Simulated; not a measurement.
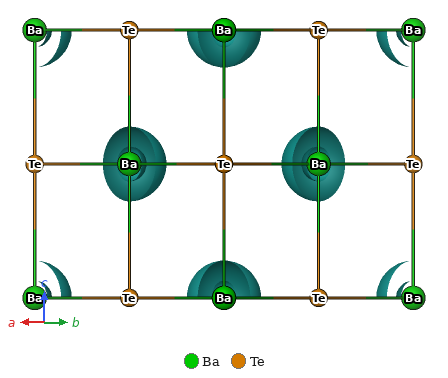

The picture shows: BaTe. Density of the Kohn–Sham states from −12.5 to −11.8 eV about the valence-band maximum (a separate group of bands), scaled to one electron a cell: teal surface at 0.1 1/Å³, in the conventional cell seen along [110].

Space group Fm-3m. Spin-orbit coupling, left out here, splits and shifts the levels of such heavy elements, by tenths of an eV up to several eV.

Computed with an electronic-structure code, DFT PBEsol, scalar-relativistic, plane waves, PAW.

The plotted fields are those of the smooth pseudo-waves, so they aren't physical inside the PAW spheres.

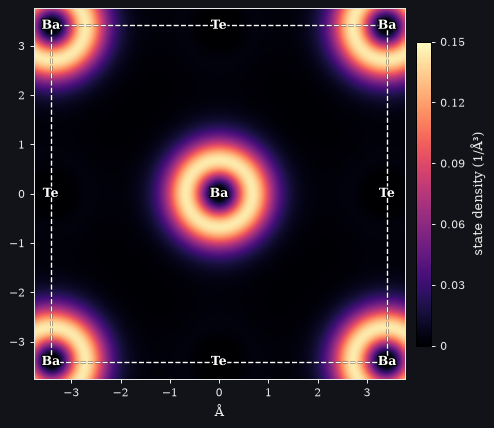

Also shown: a map on the (001) plane of the conventional cell.

### What is the character of these states?

Projected on a minimal set of atomic orbitals (Löwdin), they are Ba 5p (95 %).
- In space (atomic cells sized by Bader volumes) the density divides as Ba about 90 % and Te about 10 %.
- The group holds 6 electrons when full, in the cell of the calculation (2 atoms).

Run time: 6.5 s on 1 thread of Arm Neoverse N1 (shared host), peak memory 0.36 GiB.
